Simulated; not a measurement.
The cell of BaCO3 (R3m). The cell is taken from the input geometry of an electronic-structure calculation (not necessarily at equilibrium).

```
Ba C O
1.0
     5.37589    0.00000    0.00000
    -2.68794    4.65565    0.00000
     0.00000    0.00000    8.99980
Ba C O
3 3 9
Cartesian
  0.0000 3.1038 6.2463
  0.0000 0.0000 0.2464
  2.6879 1.5519 3.2463
  0.0000 3.1038 1.2062
  0.0000 0.0000 4.2061
  2.6879 1.5519 7.2060
  -1.1177 2.4585 1.1798
  1.1177 2.4585 1.1798
  0.0000 4.3943 1.1798
  1.5703 4.0104 4.1797
  -1.5703 4.0104 4.1797
  0.0000 1.2906 4.1797
  1.5703 0.9066 7.1796
  3.8056 0.9066 7.1796
  2.6879 2.8425 7.1796
```

Bond valence s = exp((R0 − d)/b), R0 fitted to published crystal structures with b = 0.37 Å; R0 in Å: Ba2+–O 2.279; C4+–O 1.387.

Calculate the bond-valence sums (anions within 5 Å).

Answer.
```csv
site,"x, y, z",formal valence,bond-valence sum,difference
Ba1,"0.333, 0.667, 0.694",+2,2.14,0.14
C1,"0.333, 0.667, 0.134",+4,3.91,-0.09
O1,"0.056, 0.528, 0.131",−2,2.02,0.02
```

The global instability index (root mean square of the differences over all atoms) is 0.08 v.u.: little strain. The cell was not relaxed for this table, and a volume that is off by a few per cent shifts all sums together.

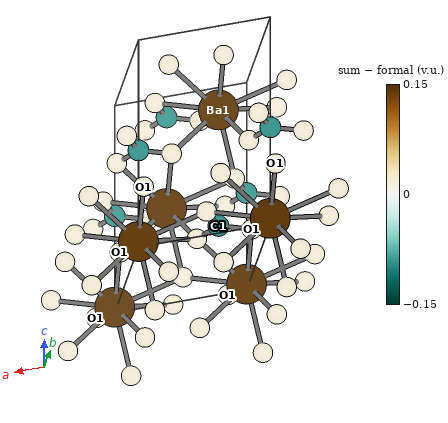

Atoms coloured by sum less the size of the formal valence, view from a free direction.

Time and hardware: the LDA single point behind this (5 atoms in its input) took 1.8 s of wall time on one thread (processor not recorded). The program was a development build.
